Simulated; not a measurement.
Single-point calculation of Ti12Ag (part 2 of 4)

Continued. System: Ti12Ag (slab, 13 atoms in the cell). Method: DFT PBEsol, scalar-relativistic, plane waves, PAW, PAW set soft_1, spin-polarised; cutoff 420 eV, 5×5×1 k-mesh, Gaussian smearing of 0.1 eV, collinear spins. The structure derives from an entry of the Crystallography Open Database.

Geometry of the input (Å; fractional positions):
```
5.5596  0.0000  0.0000
-1.8532  5.2416  0.0000
0.0000  0.0000  21.2757
Ti 0.2500  0.2500  0.1880
Ti 0.2500  0.7500  0.1880
Ti 0.7500  0.2500  0.1880
Ti 0.7500  0.7500  0.1880
Ti 0.0000  0.0000  0.2888
Ti -0.0000  0.5000  0.2888
Ti 0.5000  0.0000  0.2888
Ti 0.5000  0.5000  0.2888
Ti 0.2500  0.2500  0.3890
Ti 0.2500  0.7500  0.3890
Ti 0.7500  0.2500  0.3890
Ti 0.7500  0.7500  0.3890
Ag 0.4167  0.2500  0.5587
```

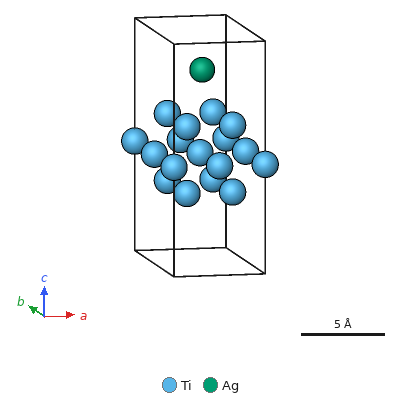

Fig. 1: The structure as given in the input (spheres-only view of the cell of the calculation, with the vacuum cut short, seen slightly off an axis). An atom can appear more than once, as a periodic image.

Log, continued
```
SCF iter   1: F=—  HF=-37225.694973 eV  |F-HF|=—  |Δ(HF+E_count)|=         —  Δρ=9.87e-2 (↑8.30e-2 ↓9.87e-2)  dr2=1.44e3  dr2_m=5.10e-1  M=2.155 μB ∫|m|=2.169 μB  β_m=1.00  ethr=3.10e-3  p=-0.000 e·Å  D=-9.08e-8 V/Å  ΔV_dip=0.00 eV  dr2_dipole=3.55e2  V_vac-E_F(+/−)=7.84/7.84 eV  ⟨swp⟩=10.3  Hψ=12484  notcnv=0
efield: sawtooth ramp at fractional position 0.8533 (placed from the atoms, in the widest stretch of the axis that holds none; the zero of the levels goes with the place), width 0.0400; the density the first Hamiltonian is built on has a dipole p = -0.000 e·Å; the dipole correction subtracts the counter field D = -9.08e-8 V/Å, which shifts the + side's vacuum level by +0.00 eV against the − side's; the planar-averaged density in the ramp window peaks in size at 9.0e-7 e/Å³
preconditioner: auto → LDOS  [metal: Δε(μ)=0.001 eV  Ē_g=2.971 eV  σ=0.100 eV  W_gap=0.01  n_scr=102 (ndim 8)  ℏωp=11.5 eV  f_vac=0.527  D(μ)=35.13/eV (n_scr^D=346)]
spin=Collinear: LDOS preconditioning applied to the charge; magnetization (m = ρ↑ − ρ↓) channel mixes plain (no charge-response kernel on spin).
SCF iter   2: F=—  HF=-37209.030364 eV  |F-HF|=—  |Δ(HF+E_count)|=    1.67e1  Δρ=8.77e-2 (↑3.64e-2 ↓8.77e-2)  dr2=6.28e2  dr2_m=4.55e0  M=4.820 μB ∫|m|=4.954 μB  β_m=1.00  ethr=3.10e-3  p=-0.093 e·Å  D=-2.73e-2 V/Å  ΔV_dip=0.58 eV  dr2_dipole=1.83e2  V_vac-E_F(+/−)=6.98/6.40 eV  ⟨swp⟩=4.3  Hψ=5844  notcnv=0  defer=109  κ⁻¹=1.0e0(r=1)
SCF iter   3: F=—  HF=-37204.017734 eV  |F-HF|=—  |Δ(HF+E_count)|=    5.01e0  Δρ=6.33e-2 (↑6.33e-2 ↓5.94e-2)  dr2=3.87e2  dr2_m=4.77e-2  M=4.748 μB ∫|m|=5.029 μB  β_m=0.30  ethr=3.10e-3  p=-0.178 e·Å  D=-5.19e-2 V/Å  ΔV_dip=1.10 eV  dr2_dipole=1.72e2  V_vac-E_F(+/−)=4.19/3.08 eV  ⟨swp⟩=7.2  Hψ=8077  notcnv=0  defer=125  κ⁻¹=1.4e-1(r=2)
SCF iter   4: F=—  HF=-37208.457806 eV  |F-HF|=—  |Δ(HF+E_count)|=    4.44e0  Δρ=6.52e-2 (↑6.42e-2 ↓6.52e-2)  dr2=4.30e2  dr2_m=9.07e-3  M=4.937 μB ∫|m|=5.238 μB  β_m=1.00  ethr=3.10e-3  p=-0.317 e·Å  D=-9.25e-2 V/Å  ΔV_dip=1.97 eV  dr2_dipole=1.93e2  V_vac-E_F(+/−)=5.09/3.12 eV  ⟨swp⟩=5.3  Hψ=3829  notcnv=0  defer=113  κ⁻¹=5.0e-4(r=3)
SCF iter   5: F=—  HF=-37199.173355 eV  |F-HF|=—  |Δ(HF+E_count)|=    9.28e0  Δρ=5.64e-2 (↑5.64e-2 ↓3.66e-2)  dr2=6.58e1  dr2_m=1.03e1  M=0.486 μB ∫|m|=1.173 μB  β_m=0.30  ethr=3.10e-3  p=0.126 e·Å  D=3.69e-2 V/Å  ΔV_dip=-0.78 eV  dr2_dipole=8.77e0  V_vac-E_F(+/−)=3.19/3.98 eV  ⟨swp⟩=6.0  Hψ=7345  notcnv=0  defer=141  κ⁻¹=1.5e-4(r=4)
SCF iter   6: F=—  HF=-37208.340575 eV  |F-HF|=—  |Δ(HF+E_count)|=    9.17e0  Δρ=7.24e-2 (↑4.78e-2 ↓7.24e-2)  dr2=4.88e2  dr2_m=9.19e-1  M=4.721 μB ∫|m|=5.202 μB  β_m=1.00  ethr=3.10e-3  p=-0.131 e·Å  D=-3.82e-2 V/Å  ΔV_dip=0.81 eV  dr2_dipole=1.62e2  V_vac-E_F(+/−)=6.21/5.40 eV  ⟨swp⟩=7.3  Hψ=7229  notcnv=0  defer=141  κ⁻¹=5.7e-5(r=5)
SCF iter   7: F=—  HF=-37203.441800 eV  |F-HF|=—  |Δ(HF+E_count)|=    4.90e0  Δρ=5.89e-2 (↑5.59e-2 ↓5.89e-2)  dr2=4.19e2  dr2_m=1.38e-2  M=4.834 μB ∫|m|=5.400 μB  β_m=1.00  ethr=3.10e-3  p=-0.028 e·Å  D=-8.10e-3 V/Å  ΔV_dip=0.17 eV  dr2_dipole=1.57e2  V_vac-E_F(+/−)=5.24/5.07 eV  ⟨swp⟩=4.2  Hψ=3643  notcnv=0  defer=152  κ⁻¹=3.5e-5(r=6)
SCF iter   8: F=—  HF=-37203.437089 eV  |F-HF|=—  |Δ(HF+E_count)|=   4.71e-3  Δρ=5.73e-2 (↑5.68e-2 ↓5.73e-2)  dr2=4.19e2  dr2_m=5.42e-4  M=4.808 μB ∫|m|=5.443 μB  β_m=1.20  ethr=3.10e-3  p=-0.049 e·Å  D=-1.42e-2 V/Å  ΔV_dip=0.30 eV  dr2_dipole=1.61e2  V_vac-E_F(+/−)=5.32/5.01 eV  ⟨swp⟩=1.5  Hψ=2720  notcnv=0  defer=140
Mixer restart at iter 8: flushing history
spin-set hold released at iteration 8 (site moments contracting): the magnetisation degrees of freedom join the quasi-Newton model from the next iteration; the mixer history was flushed
SCF iter   9: F=—  HF=-37203.286291 eV  |F-HF|=—  |Δ(HF+E_count)|=   1.51e-1  Δρ=6.91e-2 (↑3.14e-2 ↓6.91e-2)  dr2=6.97e1  dr2_m=1.37e1  M=0.093 μB ∫|m|=0.931 μB  β_m=0.26  ethr=3.10e-3  p=0.753 e·Å  D=2.20e-1 V/Å  ΔV_dip=-4.67 eV  dr2_dipole=4.87e1  V_vac-E_F(+/−)=0.53/5.20 eV  ⟨swp⟩=12.6  Hψ=17038  notcnv=0  defer=157
density mixer auto → msr1: a metal under ldos (density of states about μ 3.46 of a free-electron gas's, 102 screened modes)
SCF iter  10: F=—  HF=-37199.916421 eV  |F-HF|=—  |Δ(HF+E_count)|=    3.37e0  Δρ=5.49e-2 (↑2.65e-2 ↓5.49e-2)  dr2=2.21e1  dr2_m=9.23e0  M=0.186 μB ∫|m|=0.470 μB  β_m=0.17  ethr=3.10e-3  p=0.448 e·Å  D=1.31e-1 V/Å  ΔV_dip=-2.78 eV  dr2_dipole=1.23e1  V_vac-E_F(+/−)=2.31/5.09 eV  ⟨swp⟩=6.3  Hψ=6797  notcnv=0  defer=139
SCF iter  11: F=—  HF=-37197.822835 eV  |F-HF|=—  |Δ(HF+E_count)|=    2.09e0  Δρ=3.15e-2 (↑2.95e-2 ↓3.15e-2)  dr2=4.28e-1  dr2_m=5.26e0  M=0.063 μB ∫|m|=0.620 μB  β_m=0.33  ethr=3.10e-3  p=0.254 e·Å  D=7.41e-2 V/Å  ΔV_dip=-1.58 eV  dr2_dipole=3.18e-1  V_vac-E_F(+/−)=3.43/5.00 eV  ⟨swp⟩=5.7  Hψ=7102  notcnv=0  defer=125
SCF iter  12: F=—  HF=-37199.547423 eV  |F-HF|=—  |Δ(HF+E_count)|=    1.72e0  Δρ=2.00e-2 (↑2.00e-2 ↓6.55e-3)  dr2=5.79e0  dr2_m=9.60e-1  M=-0.024 μB ∫|m|=0.414 μB  β_m=0.65  ethr=2.62e-4  p=0.154 e·Å  D=4.50e-2 V/Å  ΔV_dip=-0.96 eV  dr2_dipole=1.17e0  V_vac-E_F(+/−)=3.89/4.85 eV  ⟨swp⟩=6.2  Hψ=7053  notcnv=0  defer=144
SCF iter  13: F=—  HF=-37217.114098 eV  |F-HF|=—  |Δ(HF+E_count)|=    1.76e1  Δρ=1.24e-1 (↑9.71e-2 ↓1.24e-1)  dr2=1.50e3  dr2_m=1.12e0  M=-0.113 μB ∫|m|=0.198 μB  β_m=0.40  ethr=2.62e-4  p=0.124 e·Å  D=3.62e-2 V/Å  ΔV_dip=-0.77 eV  dr2_dipole=5.67e2  V_vac-E_F(+/−)=3.38/4.14 eV  ⟨swp⟩=10.5  Hψ=9954  notcnv=0  defer=167  recentre
SCF iter  14: F=—  HF=-37213.849763 eV  |F-HF|=—  |Δ(HF+E_count)|=    3.26e0  Δρ=1.17e-1 (↑1.03e-1 ↓1.17e-1)  dr2=1.47e3  dr2_m=2.87e-1  M=-0.105 μB ∫|m|=0.183 μB  β_m=0.32  ethr=2.62e-4  p=0.136 e·Å  D=3.98e-2 V/Å  ΔV_dip=-0.85 eV  dr2_dipole=5.56e2  V_vac-E_F(+/−)=3.41/4.25 eV  ⟨swp⟩=5.0  Hψ=3527  notcnv=0  defer=160
SCF iter  15: F=—  HF=-37199.233881 eV  |F-HF|=—  |Δ(HF+E_count)|=    1.46e1  Δρ=2.33e-2 (↑2.33e-2 ↓1.14e-2)  dr2=6.71e0  dr2_m=1.69e0  M=-0.032 μB ∫|m|=0.543 μB  β_m=0.36  ethr=2.62e-4  p=0.027 e·Å  D=7.74e-3 V/Å  ΔV_dip=-0.16 eV  dr2_dipole=3.21e0  V_vac-E_F(+/−)=4.49/4.65 eV  ⟨swp⟩=6.1  Hψ=8573  notcnv=0  defer=130
SCF iter  16: F=—  HF=-37224.038227 eV  |F-HF|=—  |Δ(HF+E_count)|=    2.48e1  Δρ=1.16e-1 (↑1.07e-1 ↓1.16e-1)  dr2=1.53e3  dr2_m=1.20e-1  M=-0.149 μB ∫|m|=0.239 μB  β_m=0.68  ethr=2.62e-4  p=-0.034 e·Å  D=-9.93e-3 V/Å  ΔV_dip=0.21 eV  dr2_dipole=5.81e2  V_vac-E_F(+/−)=4.32/4.11 eV  ⟨swp⟩=8.8  Hψ=8576  notcnv=0  defer=196  recentre
SCF iter  17: F=—  HF=-37211.161518 eV  |F-HF|=—  |Δ(HF+E_count)|=    1.29e1  Δρ=1.11e-1 (↑1.11e-1 ↓1.08e-1)  dr2=1.46e3  dr2_m=1.37e-2  M=-0.120 μB ∫|m|=0.237 μB  β_m=0.37  ethr=2.62e-4  p=0.071 e·Å  D=2.06e-2 V/Å  ΔV_dip=-0.44 eV  dr2_dipole=5.58e2  V_vac-E_F(+/−)=3.72/4.16 eV  ⟨swp⟩=6.7  Hψ=7791  notcnv=0  defer=85
SCF iter  18: F=—  HF=-37199.221792 eV  |F-HF|=—  |Δ(HF+E_count)|=    1.19e1  Δρ=4.01e-3 (↑4.01e-3 ↓1.56e-3)  dr2=1.34e0  dr2_m=1.16e-2  M=-0.035 μB ∫|m|=0.153 μB  β_m=0.39  ethr=2.62e-4  p=0.152 e·Å  D=4.44e-2 V/Å  ΔV_dip=-0.95 eV  dr2_dipole=6.05e-1  V_vac-E_F(+/−)=3.71/4.66 eV  ⟨swp⟩=6.1  Hψ=9250  notcnv=0  defer=127
SCF iter  19: F=—  HF=-37199.658940 eV  |F-HF|=—  |Δ(HF+E_count)|=   4.37e-1  Δρ=6.48e-3 (↑6.48e-3 ↓5.68e-3)  dr2=4.61e0  dr2_m=1.18e-3  M=-0.080 μB ∫|m|=0.221 μB  β_m=0.30  ethr=2.62e-4  p=0.088 e·Å  D=2.57e-2 V/Å  ΔV_dip=-0.55 eV  dr2_dipole=1.76e0  V_vac-E_F(+/−)=4.06/4.61 eV  ⟨swp⟩=4.1  Hψ=5522  notcnv=0  defer=122  recentre
SCF iter  20: F=—  HF=-37199.852389 eV  |F-HF|=—  |Δ(HF+E_count)|=   1.93e-1  Δρ=7.37e-3 (↑7.09e-3 ↓7.37e-3)  dr2=6.53e0  dr2_m=2.91e-4  M=-0.099 μB ∫|m|=0.271 μB  β_m=0.65  ethr=2.62e-4  p=0.029 e·Å  D=8.59e-3 V/Å  ΔV_dip=-0.18 eV  dr2_dipole=2.63e0  V_vac-E_F(+/−)=4.36/4.55 eV  ⟨swp⟩=2.7  Hψ=3280  notcnv=0  defer=114
SCF iter  21: F=—  HF=-37199.915886 eV  |F-HF|=—  |Δ(HF+E_count)|=   6.35e-2  Δρ=7.24e-3 (↑7.22e-3 ↓7.24e-3)  dr2=6.96e0  dr2_m=1.53e-4  M=-0.091 μB ∫|m|=0.384 μB  β_m=0.49  ethr=2.62e-4  p=-0.023 e·Å  D=-6.62e-3 V/Å  ΔV_dip=0.14 eV  dr2_dipole=2.79e0  V_vac-E_F(+/−)=4.65/4.51 eV  ⟨swp⟩=2.0  Hψ=2694  notcnv=0  defer=113
SCF iter  22: F=—  HF=-37199.900448 eV  |F-HF|=—  |Δ(HF+E_count)|=   1.54e-2  Δρ=7.39e-3 (↑7.32e-3 ↓7.39e-3)  dr2=6.81e0  dr2_m=1.99e-4  M=-0.077 μB ∫|m|=0.412 μB  β_m=0.36  ethr=2.62e-4  p=-0.008 e·Å  D=-2.19e-3 V/Å  ΔV_dip=0.05 eV  dr2_dipole=2.66e0  V_vac-E_F(+/−)=4.56/4.51 eV  ⟨swp⟩=1.1  Hψ=2481  notcnv=0  defer=113
SCF iter  23: F=—  HF=-37199.650551 eV  |F-HF|=—  |Δ(HF+E_count)|=   2.50e-1  Δρ=5.87e-3 (↑5.87e-3 ↓5.80e-3)  dr2=4.37e0  dr2_m=4.25e-4  M=0.001 μB ∫|m|=0.539 μB  β_m=0.17  ethr=2.62e-4  p=0.016 e·Å  D=4.54e-3 V/Å  ΔV_dip=-0.10 eV  dr2_dipole=1.67e0  V_vac-E_F(+/−)=4.41/4.51 eV  ⟨swp⟩=2.2  Hψ=2829  notcnv=0  defer=112
SCF iter  24: F=—  HF=-37199.437000 eV  |F-HF|=—  |Δ(HF+E_count)|=   2.14e-1  Δρ=4.77e-3 (↑4.77e-3 ↓4.62e-3)  dr2=2.67e0  dr2_m=1.03e-3  M=0.122 μB ∫|m|=0.728 μB  β_m=0.26  ethr=2.62e-4  p=0.046 e·Å  D=1.33e-2 V/Å  ΔV_dip=-0.28 eV  dr2_dipole=1.04e0  V_vac-E_F(+/−)=4.21/4.50 eV  ⟨swp⟩=2.8  Hψ=3782  notcnv=0  defer=111
SCF iter  25: F=—  HF=-37199.364066 eV  |F-HF|=—  |Δ(HF+E_count)|=   7.29e-2  Δρ=4.22e-3 (↑4.22e-3 ↓4.04e-3)  dr2=2.06e0  dr2_m=1.76e-3  M=0.227 μB ∫|m|=0.896 μB  β_m=0.10  ethr=2.62e-4  p=0.050 e·Å  D=1.47e-2 V/Å  ΔV_dip=-0.31 eV  dr2_dipole=7.89e-1  V_vac-E_F(+/−)=4.18/4.49 eV  ⟨swp⟩=1.2  Hψ=2451  notcnv=0  defer=111
SCF iter  26: F=—  HF=-37199.264420 eV  |F-HF|=—  |Δ(HF+E_count)|=   9.96e-2  Δρ=3.54e-3 (↑3.53e-3 ↓3.54e-3)  dr2=1.28e0  dr2_m=1.70e-3  M=0.211 μB ∫|m|=0.860 μB  β_m=0.14  ethr=2.62e-4  p=0.094 e·Å  D=2.74e-2 V/Å  ΔV_dip=-0.58 eV  dr2_dipole=3.96e-1  V_vac-E_F(+/−)=3.94/4.52 eV  ⟨swp⟩=3.2  Hψ=3792  notcnv=0  defer=110
SCF iter  27: F=—  HF=-37199.141359 eV  |F-HF|=—  |Δ(HF+E_count)|=   1.23e-1  Δρ=2.32e-3 (↑1.98e-3 ↓2.32e-3)  dr2=3.30e-1  dr2_m=5.16e-3  M=0.496 μB ∫|m|=1.219 μB  β_m=0.65  ethr=2.62e-4  p=0.144 e·Å  D=4.20e-2 V/Å  ΔV_dip=-0.89 eV  dr2_dipole=7.84e-2  V_vac-E_F(+/−)=3.60/4.49 eV  ⟨swp⟩=3.6  Hψ=3615  notcnv=0  defer=113
SCF iter  28: F=—  HF=-37199.127000 eV  |F-HF|=—  |Δ(HF+E_count)|=   1.44e-2  Δρ=1.42e-3 (↑1.42e-3 ↓1.33e-3)  dr2=2.97e-2  dr2_m=7.79e-3  M=0.853 μB ∫|m|=1.833 μB  β_m=0.82  ethr=2.02e-4  p=0.111 e·Å  D=3.23e-2 V/Å  ΔV_dip=-0.69 eV  dr2_dipole=2.09e-4  V_vac-E_F(+/−)=3.76/4.44 eV  ⟨swp⟩=3.0  Hψ=3722  notcnv=0  defer=111
SCF iter  29: F=—  HF=-37199.153785 eV  |F-HF|=—  |Δ(HF+E_count)|=   2.68e-2  Δρ=1.76e-3 (↑1.34e-3 ↓1.76e-3)  dr2=9.96e-2  dr2_m=1.14e-2  M=1.498 μB ∫|m|=2.742 μB  β_m=0.82  ethr=1.82e-5  p=0.055 e·Å  D=1.59e-2 V/Å  ΔV_dip=-0.34 eV  dr2_dipole=1.67e-2  V_vac-E_F(+/−)=4.05/4.39 eV  ⟨swp⟩=3.2  Hψ=5405  notcnv=0  defer=112
SCF iter  30: F=—  HF=-37199.166963 eV  |F-HF|=—  |Δ(HF+E_count)|=   1.32e-2  Δρ=1.52e-3 (↑1.23e-3 ↓1.52e-3)  dr2=2.24e-2  dr2_m=9.90e-3  M=1.837 μB ∫|m|=3.059 μB  β_m=0.36  ethr=1.82e-5  p=0.083 e·Å  D=2.42e-2 V/Å  ΔV_dip=-0.51 eV  dr2_dipole=1.59e-2  V_vac-E_F(+/−)=3.86/4.38 eV  ⟨swp⟩=2.3  Hψ=3969  notcnv=0  defer=109
SCF iter  31: F=—  HF=-37199.175687 eV  |F-HF|=—  |Δ(HF+E_count)|=   8.72e-3  Δρ=1.25e-3 (↑1.25e-3 ↓1.24e-3)  dr2=2.63e-3  dr2_m=8.62e-3  M=2.104 μB ∫|m|=3.343 μB  β_m=0.26  ethr=1.38e-5  p=0.081 e·Å  D=2.37e-2 V/Å  ΔV_dip=-0.50 eV  dr2_dipole=2.83e-3  V_vac-E_F(+/−)=3.86/4.36 eV  ⟨swp⟩=2.0  Hψ=3202  notcnv=0  defer=111
SCF iter  32: F=—  HF=-37199.187949 eV  |F-HF|=—  |Δ(HF+E_count)|=   1.23e-2  Δρ=9.94e-4 (↑9.85e-4 ↓9.94e-4)  dr2=3.52e-3  dr2_m=5.17e-3  M=2.394 μB ∫|m|=3.707 μB  β_m=0.46  ethr=1.62e-6  p=0.075 e·Å  D=2.19e-2 V/Å  ΔV_dip=-0.47 eV  dr2_dipole=1.08e-7  V_vac-E_F(+/−)=3.86/4.33 eV  ⟨swp⟩=3.5  Hψ=5550  notcnv=0  defer=108
SCF iter  33: F=—  HF=-37199.201165 eV  |F-HF|=—  |Δ(HF+E_count)|=   1.32e-2  Δρ=3.79e-4 (↑3.20e-4 ↓3.79e-4)  dr2=2.87e-3  dr2_m=3.88e-4  M=2.954 μB ∫|m|=4.599 μB  β_m=0.73  ethr=1.62e-6  p=0.052 e·Å  D=1.52e-2 V/Å  ΔV_dip=-0.32 eV  dr2_dipole=3.32e-4  V_vac-E_F(+/−)=3.92/4.25 eV  ⟨swp⟩=4.2  Hψ=6043  notcnv=0  defer=107
SCF iter  34: F=—  HF=-37199.201266 eV  |F-HF|=—  |Δ(HF+E_count)|=   1.01e-4  Δρ=2.58e-4 (↑2.58e-4 ↓2.36e-4)  dr2=7.51e-4  dr2_m=3.15e-4  M=2.977 μB ∫|m|=4.757 μB  β_m=0.86  ethr=1.62e-6  p=0.046 e·Å  D=1.34e-2 V/Å  ΔV_dip=-0.28 eV  dr2_dipole=3.37e-4  V_vac-E_F(+/−)=3.95/4.23 eV  ⟨swp⟩=2.3  Hψ=4511  notcnv=0  defer=107
SCF iter  35: F=—  HF=-37199.201514 eV  |F-HF|=—  |Δ(HF+E_count)|=   2.48e-4  Δρ=2.60e-4 (↑2.60e-4 ↓2.34e-4)  dr2=1.74e-4  dr2_m=3.11e-4  M=2.787 μB ∫|m|=4.575 μB  β_m=0.93  ethr=4.61e-7  p=0.050 e·Å  D=1.46e-2 V/Å  ΔV_dip=-0.31 eV  dr2_dipole=5.13e-6  V_vac-E_F(+/−)=3.94/4.25 eV  ⟨swp⟩=3.3  Hψ=5157  notcnv=0  defer=107
SCF iter  36: F=—  HF=-37199.202123 eV  |F-HF|=—  |Δ(HF+E_count)|=   6.10e-4  Δρ=1.83e-4 (↑1.83e-4 ↓1.67e-4)  dr2=4.18e-4  dr2_m=1.47e-4  M=2.868 μB ∫|m|=4.827 μB  β_m=0.97  ethr=1.07e-7  p=0.048 e·Å  D=1.40e-2 V/Å  ΔV_dip=-0.30 eV  dr2_dipole=9.51e-5  V_vac-E_F(+/−)=3.93/4.23 eV  ⟨swp⟩=3.7  Hψ=5660  notcnv=0  defer=107
SCF iter  37: F=—  HF=-37199.202608 eV  |F-HF|=—  |Δ(HF+E_count)|=   4.85e-4  Δρ=1.58e-4 (↑1.44e-4 ↓1.58e-4)  dr2=1.69e-4  dr2_m=1.14e-4  M=2.772 μB ∫|m|=4.923 μB  β_m=0.98  ethr=1.07e-7  p=0.047 e·Å  D=1.39e-2 V/Å  ΔV_dip=-0.29 eV  dr2_dipole=2.24e-5  V_vac-E_F(+/−)=3.94/4.23 eV  ⟨swp⟩=3.5  Hψ=5455  notcnv=0  defer=107
```

Cost: the PBEsol single point behind this (13 atoms in its input) took 26 min (wall time) on 2 threads of Arm Neoverse N1, with a peak memory of 3.4 GiB. Command: `dft run input.yaml --threads 2 --pin off --max-ram 6144MiB --backend cpu --events-out ev --progress --plain --runs-dir out`. The host was shared, so the time is rough. The program was a development build.
